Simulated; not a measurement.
Nudged elastic band, with input and output: Zr$_{8}$HS$_{16}$ (charge +1) (part 2 of 3)

Continued. System: Zr$_{8}$HS$_{16}$ (defect cell, 25 atoms in the cell, total charge +1). Method: DFT PBE, scalar-relativistic, plane waves, PAW, no spin polarisation; cutoff 420 eV, 2×2×2 k-mesh, Gaussian smearing of 0.02 eV. The structure derives from a Materials Project entry. It belongs to a series of runs on one base structure; here: climbing-image band for the jump of H by 2.44 A.

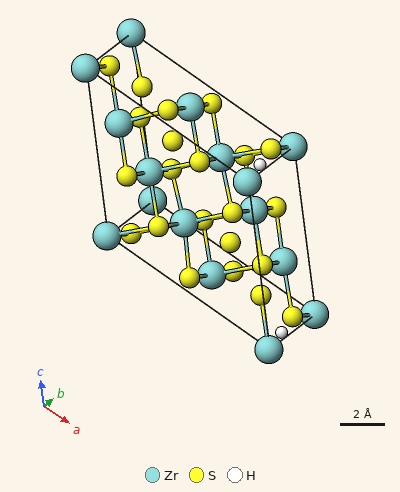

Fig. 1: The structure as given in the input (ball-and-stick view of the cell of the calculation, seen slightly off an axis).

```
SCF converged after 5 iterations
Free energy (F): -47961.612490 eV
Harris-Foulkes:  -47961.612490 eV  (|F-HF|=8.21e-9)
Internal energy: -47961.612490 eV  (E = F + TS)
E sigma→0 (E₀):  -47961.612490 eV
Fermi energy:    5.497009 eV
--- Per-component energies (eV) ---
  E_band       = -1684.011675
  E_kinetic    = 4358.120739
  E_local      = -13447.166628  (includes V_loc(G=0)·N_el)
  E_nonlocal   = 1075.755190
  E_hartree    = 4984.518387
  E_xc         = -2848.562004
  E_vxc        = -2926.951698  (∫ρ·V_xc dr)
  E_paw        = -33229.718202  (= ΣΔE_a)
  E_vpaw       = -712.806332  (= ΣTr[D̂ρ^β])
  E_aug_tail   = -0.000604  (compensation charges beyond the density's cutoff)
  E_ewald      = -8854.559368
  E_smearing   = -0.000000  (= −TS)
  E_closure    = -0.000000  (closes the sum)
  E_deformation_potential = 12.362554  (in the stress; not in F)
  Σ components = -47961.612490   (vs F -47961.612490, Δ=0.00e0)
--- Forces (eV/Å), atoms counted from 1 ---
  atom   1  Zr    -0.00000155    -0.00000936     0.00001281
  atom   2  Zr    -0.00516132     0.00986727    -0.01599909
  atom   3  Zr    -0.01153688    -0.00005784    -0.00002319
  atom   4  Zr     0.00509580     0.00978795    -0.01607502
  atom   5  Zr     0.00000056     0.00000476     0.00000517
  atom   6  Zr    -0.00509043    -0.00977800     0.01608462
  atom   7  Zr     0.01153703     0.00004278     0.00002811
  atom   8  Zr     0.00515623    -0.00985966     0.01600791
  atom   9  S     -0.00252172     0.00592835    -0.00319486
  atom  10  S      0.00002559    -0.00052362     0.00250496
  atom  11  S     -0.00121909    -0.00643039     0.00359934
  atom  12  S      0.00399231     0.00225700     0.00285155
  atom  13  S      0.00125726    -0.00643567     0.00360093
  atom  14  S     -0.00000716    -0.01036125     0.00087438
  atom  15  S      0.00248071     0.00591179    -0.00315613
  atom  16  S     -0.00402530     0.00225083     0.00284490
  atom  17  S     -0.00002302     0.00053272    -0.00253866
  atom  18  S      0.00252377    -0.00592271     0.00319573
  atom  19  S      0.00402654    -0.00225714    -0.00284157
  atom  20  S     -0.00248616    -0.00591165     0.00315634
  atom  21  S      0.00000949     0.01035905    -0.00087231
  atom  22  S     -0.00125562     0.00643290    -0.00360907
  atom  23  S     -0.00399739    -0.00225996    -0.00285022
  atom  24  S      0.00121979     0.00642779    -0.00360519
  atom  25  H      0.00000038     0.00000395    -0.00000035
  max |Σ_I F_I| component: 1.08e-6 eV/Å
--- Band table (eV) ---
  k-point 0: bands = ["-44.1818", "-43.8267", "-43.8230", "-43.8197", "-43.8157", "-43.8118", "-43.8112", "-43.7895", "-22.2633", "-22.1887", "-22.1558", "-21.9648", "-21.9457", "-21.9403", "-21.9126", "-21.8998", "-21.8672", "-21.8632", "-21.8519", "-21.8470", "-21.8388", "-21.8300", "-21.8254", "-21.8230", "-21.8199", "-21.8108", "-21.8069", "-21.7908", "-21.7890", "-21.7733", "-21.7442", "-21.7433", "-7.1303", "-6.9688", "-6.8034", "-6.6221", "-6.5005", "-6.4564", "-6.3514", "-6.2788", "-6.2630", "-6.2351", "-6.2254", "-6.2104", "-6.2004", "-6.1131", "-6.0581", "-6.0408", "0.0806", "1.1729", "1.2006", "1.2466", "1.5590", "1.5910", "1.7065", "1.8263", "1.8700", "1.9306", "2.0326", "2.0659", "2.0832", "2.1400", "2.1516", "2.1636", "2.4982", "2.5281", "2.5961", "2.6177", "2.6564", "2.7136", "2.7508", "2.7749", "2.7951", "2.7988", "2.8858", "2.9711", "2.9954", "3.0350", "3.0611", "3.1116", "3.1118", "3.5765", "3.5947", "3.7185", "3.9431", "3.9732", "3.9906", "4.1367", "4.1389", "4.1523", "4.2421", "4.2678", "4.2873", "4.6032", "4.6068", "4.7590", "6.2442", "6.3173", "6.5580", "6.6215", "6.6851", "6.8257", "7.1547", "7.1757", "7.3392", "7.6093", "7.7806", "7.8196", "7.8504", "7.9316", "8.0739", "8.1115", "8.1538", "8.2708", "8.3312", "8.3316", "8.4980", "8.5224", "8.6034", "8.6037", "8.6297"]
  k-point 1: bands = ["-44.1818", "-43.8267", "-43.8230", "-43.8197", "-43.8157", "-43.8118", "-43.8112", "-43.7895", "-22.2633", "-22.1887", "-22.1558", "-21.9648", "-21.9457", "-21.9403", "-21.9126", "-21.8998", "-21.8672", "-21.8632", "-21.8520", "-21.8470", "-21.8389", "-21.8300", "-21.8254", "-21.8230", "-21.8199", "-21.8108", "-21.8069", "-21.7908", "-21.7890", "-21.7733", "-21.7442", "-21.7433", "-7.2370", "-6.7676", "-6.7632", "-6.7342", "-6.4458", "-6.4322", "-6.3970", "-6.2916", "-6.2811", "-6.2562", "-6.2471", "-6.2042", "-6.1628", "-6.1048", "-6.0714", "-6.0646", "0.0873", "1.1239", "1.2170", "1.2975", "1.5170", "1.5461", "1.6180", "1.7788", "1.7875", "1.9330", "2.0515", "2.1013", "2.1660", "2.1776", "2.1791", "2.2501", "2.3066", "2.5334", "2.6167", "2.6687", "2.6754", "2.7841", "2.8039", "2.8296", "2.8511", "2.8571", "2.8877", "2.9519", "2.9819", "3.0769", "3.0833", "3.1731", "3.2230", "3.4803", "3.5282", "3.6995", "3.8090", "3.9143", "3.9623", "4.0578", "4.0862", "4.1605", "4.2412", "4.2684", "4.3301", "4.5416", "4.6902", "4.7670", "6.2538", "6.4900", "6.5454", "6.6615", "6.7783", "6.8331", "7.0258", "7.1753", "7.3527", "7.4554", "7.6165", "7.7391", "7.8325", "7.9206", "7.9537", "8.1957", "8.2013", "8.2709", "8.3921", "8.4432", "8.5186", "8.5400", "8.6199", "8.6221", "8.6530"]
  k-point 2: bands = ["-44.1818", "-43.8269", "-43.8231", "-43.8179", "-43.8169", "-43.8134", "-43.8100", "-43.7895", "-22.2634", "-22.1884", "-22.1560", "-21.9651", "-21.9479", "-21.9349", "-21.9166", "-21.8893", "-21.8828", "-21.8672", "-21.8468", "-21.8434", "-21.8346", "-21.8332", "-21.8261", "-21.8246", "-21.8202", "-21.8087", "-21.8068", "-21.7849", "-21.7838", "-21.7802", "-21.7551", "-21.7356", "-7.2226", "-6.8618", "-6.7040", "-6.5987", "-6.5064", "-6.4869", "-6.4394", "-6.3667", "-6.2859", "-6.2396", "-6.2325", "-6.1890", "-6.1425", "-6.1021", "-6.0803", "-6.0004", "0.0869", "1.0658", "1.1664", "1.1996", "1.5770", "1.7294", "1.8246", "1.8619", "1.9304", "1.9724", "1.9906", "2.0525", "2.0788", "2.1264", "2.1734", "2.2386", "2.3115", "2.3462", "2.4667", "2.5289", "2.5732", "2.6271", "2.7161", "2.7835", "2.8498", "2.9080", "2.9801", "3.0670", "3.1112", "3.1581", "3.2469", "3.2924", "3.3423", "3.4944", "3.5593", "3.6777", "3.7258", "3.7727", "3.9308", "3.9491", "4.0051", "4.0551", "4.3035", "4.3793", "4.4476", "4.4852", "4.6407", "4.7544", "6.2272", "6.4282", "6.6529", "6.8709", "6.9426", "7.0030", "7.0601", "7.0961", "7.2816", "7.3936", "7.4371", "7.5246", "7.7137", "7.9106", "8.1129", "8.2361", "8.2592", "8.2971", "8.3601", "8.4708", "8.5201", "8.5888", "8.6350", "8.6644", "8.6902"]
  k-point 3: bands = ["-44.1818", "-43.8269", "-43.8231", "-43.8179", "-43.8169", "-43.8134", "-43.8100", "-43.7895", "-22.2634", "-22.1884", "-22.1560", "-21.9651", "-21.9479", "-21.9349", "-21.9166", "-21.8893", "-21.8828", "-21.8672", "-21.8468", "-21.8434", "-21.8346", "-21.8332", "-21.8261", "-21.8246", "-21.8202", "-21.8087", "-21.8068", "-21.7849", "-21.7838", "-21.7802", "-21.7551", "-21.7356", "-7.2226", "-6.8618", "-6.7040", "-6.5987", "-6.5064", "-6.4869", "-6.4394", "-6.3667", "-6.2859", "-6.2396", "-6.2325", "-6.1890", "-6.1425", "-6.1021", "-6.0803", "-6.0004", "0.0869", "1.0658", "1.1664", "1.1996", "1.5770", "1.7294", "1.8246", "1.8619", "1.9304", "1.9724", "1.9906", "2.0525", "2.0788", "2.1264", "2.1734", "2.2386", "2.3115", "2.3462", "2.4667", "2.5289", "2.5732", "2.6271", "2.7161", "2.7835", "2.8498", "2.9080", "2.9801", "3.0670", "3.1112", "3.1581", "3.2469", "3.2924", "3.3423", "3.4944", "3.5593", "3.6777", "3.7258", "3.7726", "3.9308", "3.9491", "4.0051", "4.0551", "4.3034", "4.3793", "4.4476", "4.4852", "4.6407", "4.7544", "6.2272", "6.4281", "6.6529", "6.8709", "6.9426", "7.0030", "7.0601", "7.0961", "7.2815", "7.3936", "7.4371", "7.5246", "7.7137", "7.9106", "8.1129", "8.2361", "8.2592", "8.2971", "8.3601", "8.4708", "8.5201", "8.5888", "8.6350", "8.6644", "8.6902"]
this run last wrote the band of iteration 9 to [file]
--- NEB band (7 images, 9 band iterations, 360 SCF iterations) ---
  forward barrier  = 1.144730 eV
  backward barrier = 1.144730 eV
  lagrangian_above_aufbau_ev (what the smearing adds, to first order; not taken off the barriers): saddle image +0.000000 eV, end points +0.000000 and +0.000000 eV
  climbing image's point = of an order that was not read
  energies are F+E_penalty+E_count in eV, relative to image 0
  image     s (Å)  Δ vs image 0  max|band force component| (eV/Å)
      0    0.0000      0.000000                                 —
      1    0.5625      0.077703                          4.903e-2
      2    1.1250      0.328599                          1.633e-2
  *   3    1.6875      1.144730                          1.608e-2
      4    2.2500      0.328598                          1.633e-2
      5    2.8125      0.077703                          4.904e-2
      6    3.3750     -0.000000                                 —
  climbing-image geometry (image 3):
  cell:  # Å, volume = 635.8533 Å³
    - [0.0, 6.3829682806, -6.7579064893]
    - [0.0, 6.3829682806, 6.7579064893]
    - [7.37041691, -6.3829682806, 0.0]
  atoms:
    - { symbol: Zr, position: [1.225343420544754e-7, 1.425265917667696e-7, 1.666420556998666e-8] }
    - { symbol: Zr, position: [0.11967997283459238, 0.1388354623471573, 0.7466756050173149] }
    - { symbol: Zr, position: [0.24722167420349214, 0.24722017137110056, 0.49444089979941924] }
    - { symbol: Zr, position: [0.37300236303734163, 0.39216402987423565, 0.2533253245107947] }
    - { symbol: Zr, position: [0.500000015264405, 0.4999999081683855, -2.560242798578755e-9] }
    - { symbol: Zr, position: [0.6269976001645049, 0.6078358415072133, 0.7466745337455295] }
    - { symbol: Zr, position: [0.7527784950460366, 0.7527799228485483, 0.5055591210075145] }
    - { symbol: Zr, position: [0.8803201088601813, 0.861164531348581, 0.25332452718867526] }
    - { symbol: S, position: [0.8146210484156865, 0.5926686577342307, 0.25299602582030556] }
    - { symbol: S, position: [0.9500785723682014, 0.6841488598467101, -8.22333632805366e-8] }
    - { symbol: S, position: [0.06933238292098276, 0.868225059282475, 0.7589577037135916] }
    - { symbol: S, position: [0.19444814157860635, 0.9815869243316622, 0.5082228629921856] }
    - { symbol: S, position: [0.31037481246387744, 0.10926836347201163, 0.24104056410070251] }
    - { symbol: S, position: [0.42953718583458755, 0.22948005593604626, 1.5940807174089176e-6] }
    - { symbol: S, position: [0.5616274426174052, 0.3396709908134531, 0.7470055726847378] }
    - { symbol: S, position: [0.6862247318654551, 0.47336429558135995, 0.49177577858399907] }
    - { symbol: S, position: [0.049920851341697936, 0.315851219475291, 2.6345075280806403e-8] }
    - { symbol: S, position: [0.18537896420939431, 0.40733121773406483, 0.7470039624585627] }
    - { symbol: S, position: [0.31377530468533, 0.5266356824373171, 0.5082240664503284] }
    - { symbol: S, position: [0.43837264216765937, 0.660328959024726, 0.2529944772503478] }
    - { symbol: S, position: [0.5704628578579829, 0.7705197917890827, -1.6215820455321813e-6] }
    - { symbol: S, position: [0.6896252944576632, 0.8907317017408677, 0.7589594155561775] }
    - { symbol: S, position: [0.8055520245974936, 0.018413219142252746, 0.49177732107724836] }
    - { symbol: S, position: [0.9306677670956538, 0.13177500445510798, 0.24104234554070514] }
    - { symbol: H, position: [0.9999996235774267, 0.49999998721152794, -3.8212486510816084e-8] }
```

**The last band as extended XYZ (Å, eV, eV/Å)**
```
25
Lattice="0.0000 6.3830 -6.7579 0.0000 6.3830 6.7579 7.3704 -6.3830 0.0000" Properties=species:S:1:pos:R:3:forces:R:3 image=0 energy=-47962.75722
Zr    0.0001   -0.1235   -0.1007    0.0014  -0.0028  -0.0006
Zr    5.4205   -3.1083   -0.1238   -0.0027   0.0013  -0.0001
Zr    3.6606    0.0303    0.0051   -0.0008  -0.0008  -0.0005
Zr    1.9504    3.2753   -0.1221    0.0036  -0.0014  -0.0013
Zr   -0.0001    6.3699   -0.0127   -0.0004   0.0000   0.0023
Zr    5.5397    3.1592    0.0692    0.0003   0.0011  -0.0011
Zr    3.7099    6.4133    0.0051    0.0010  -0.0017  -0.0006
Zr    1.8314    9.5423    0.0675   -0.0015   0.0012   0.0003
S     1.8462    7.4589   -1.4395    0.0003   0.0000  -0.0006
S    -0.0002   10.5640   -1.4641   -0.0005   0.0007   0.0004
S     5.5578    1.0842    5.3079   -0.0012   0.0004  -0.0009
S     3.6093    4.2863    5.2802    0.0006  -0.0001   0.0010
S     1.8128    1.0851   -1.4491   -0.0002  -0.0008  -0.0002
S     0.0005    4.2365   -1.4665   -0.0005   0.0006  -0.0022
S     5.5244    1.0764   -1.4390    0.0001   0.0002  -0.0004
S     3.7615    4.2857   -1.4766   -0.0011   0.0009   0.0010
S    -0.0004    2.1446    1.3768   -0.0002  -0.0009  -0.0014
S     5.5105   -1.0779    1.4185    0.0003   0.0002  -0.0006
S     3.6520    2.1502    1.4476    0.0003   0.0005   0.0012
S     1.8601    5.3057    1.4191    0.0005   0.0012  -0.0003
S     0.0007    8.4761    1.4899   -0.0007  -0.0002   0.0005
S     5.5561    5.3368    1.4423   -0.0009  -0.0015   0.0004
S     3.7186    2.1505   -5.3111    0.0012   0.0007   0.0000
S     1.8148    5.3362   -5.3160    0.0000  -0.0007  -0.0002
H    -0.0039    8.5387   -4.0243    0.0011   0.0017   0.0038
25
Lattice="0.0000 6.3830 -6.7579 0.0000 6.3830 6.7579 7.3704 -6.3830 0.0000" Properties=species:S:1:pos:R:3:forces:R:3 image=1 energy=-47962.67952
Zr    0.0000   -0.1597   -0.0435    0.0000   0.0245   0.0309
Zr    5.4456   -3.1070   -0.0359   -0.0233   0.0077  -0.0814
Zr    3.6453    0.0135    0.0095   -0.0058   0.0275   0.0118
Zr    1.9247    3.2760   -0.0359    0.0234   0.0077  -0.0813
Zr    0.0000    6.3699   -0.0245    0.0000   0.0074  -0.0043
Zr    5.5226    3.1295   -0.0129    0.0117   0.0114   0.0593
Zr    3.7251    6.3965    0.0095    0.0057   0.0275   0.0117
Zr    1.8478    9.5125   -0.0129   -0.0117   0.0113   0.0591
S     1.8599    7.4225   -1.4731    0.0012   0.0273   0.0180
S     0.0000   10.6024   -1.5046    0.0000   0.0195   0.0605
S     5.5896    1.1003    5.3754    0.0006  -0.0118  -0.0060
S     3.6618    4.2770    5.2887   -0.0265   0.0149  -0.0066
S     1.7808    1.1003   -1.3825   -0.0006  -0.0118  -0.0060
S     0.0000    4.2197   -1.4319    0.0000   0.0141  -0.0305
S     5.5105    1.0396   -1.4732   -0.0012   0.0272   0.0179
S     3.7085    4.2770   -1.4692    0.0265   0.0149  -0.0066
S     0.0000    2.2073    1.5124    0.0000  -0.0497  -0.0680
S     5.5160   -1.0433    1.4481    0.0019  -0.0233  -0.0021
S     3.6933    2.1381    1.4497   -0.0198   0.0130   0.0092
S     1.8543    5.3396    1.4481   -0.0019  -0.0233  -0.0021
S     0.0000    8.4916    1.4263    0.0000  -0.0004   0.0389
S     5.5454    5.2839    1.4358   -0.0127   0.0167   0.0354
S     3.6771    2.1381   -5.3082    0.0197   0.0130   0.0093
S     1.8250    5.2840   -5.3221    0.0127   0.0167   0.0354
H     0.0000    9.0004   -3.9435    0.0000  -0.1819  -0.1024
```

Time and hardware: the PBE path search behind this (25 atoms in its input) took 11 min on 4 threads of Arm Neoverse V2, with a peak memory of 3.2 GiB. Launch command: `dft run input.yaml --threads 4 --pin off --max-ram 8192MiB --backend cpu --events-out ev --progress --plain --runs-dir out`. The host was shared, and the program was a development build.
